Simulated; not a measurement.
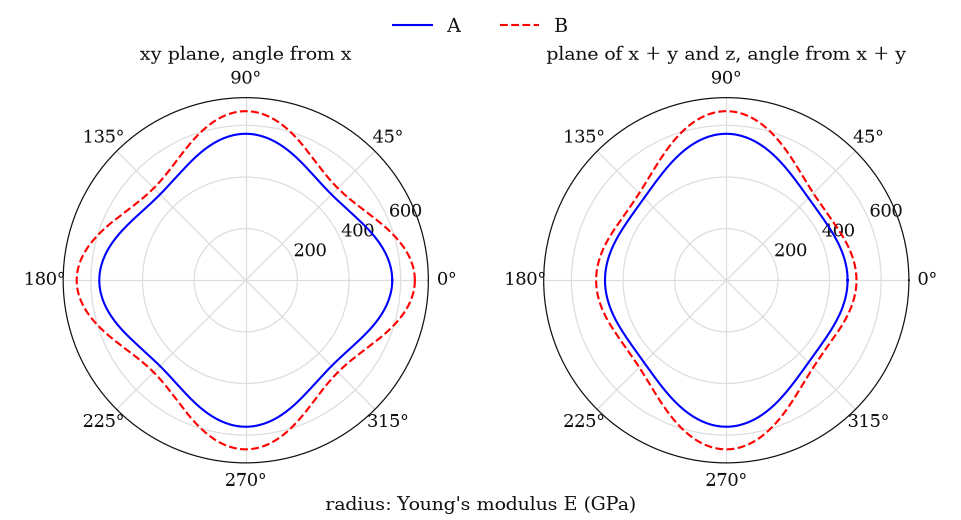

The figure compares two calculations of the directional Young's modulus. The first is for TiC, space group Fm-3m (No. 225).

Structure:
```yaml
crystal:
  lattice:
    - [0.00000, 2.12905, 2.12905]
    - [2.12905, 0.00000, 2.12905]
    - [2.12905, 2.12905, 0.00000]
  atoms:
    - { symbol: Ti, position: [0.00000, 0.00000, 0.00000] }
    - { symbol: C, position: [0.50000, 0.50000, 0.50000] }
```

Calculation: elastic stress-strain coefficients at zero temperature from small strains of the given cell, Voigt order xx yy zz yz xz xy, Cartesian axes of the cell vectors; plane waves with PAW datasets, Γ-centred k mesh. Level: PBEsol, no spin polarisation.

wave cutoff 420 eV; k mesh 16×16×16; occupations Fermi–Dirac; smearing width 0.15 eV; ions relaxed; strain amplitude 0.005.

In the second, the cell is compressed by 3.4 % in volume, to 9.32 Å³/atom. The second calculation uses k mesh 18×18×18.

### Which of A and B is the second calculation, and what did the change do?

B. The bulk modulus rises from 294.6 to 336.6 GPa (+14 %), the shear modulus rises from 200.9 to 217.9 GPa (+8.5 %), the least Young's modulus over all directions rises from 444.5 to 468.4 GPa (+5.4 %) and the largest rises from 567.5 to 655.1 GPa (+15 %). The shift of the bulk modulus amounts to a pressure derivative K′ = −d ln K/d ln V of 3.82.

For both, limits of the calculation: metal sensitive to the k mesh.

Time and hardware: of two timed runs behind this (PBEsol elastic-constant; inputs of 2 atoms), the shorter needed 38 s of wall time and the longer 50 s, on one thread of Intel Xeon Platinum 8488C (Sapphire Rapids). Launch command: `dft run input.yaml --threads 1 --pin off --max-ram 3072MiB --backend cpu --events-out ev --progress --plain --runs-dir out`. The hosts were shared with other jobs. The program was a development build.
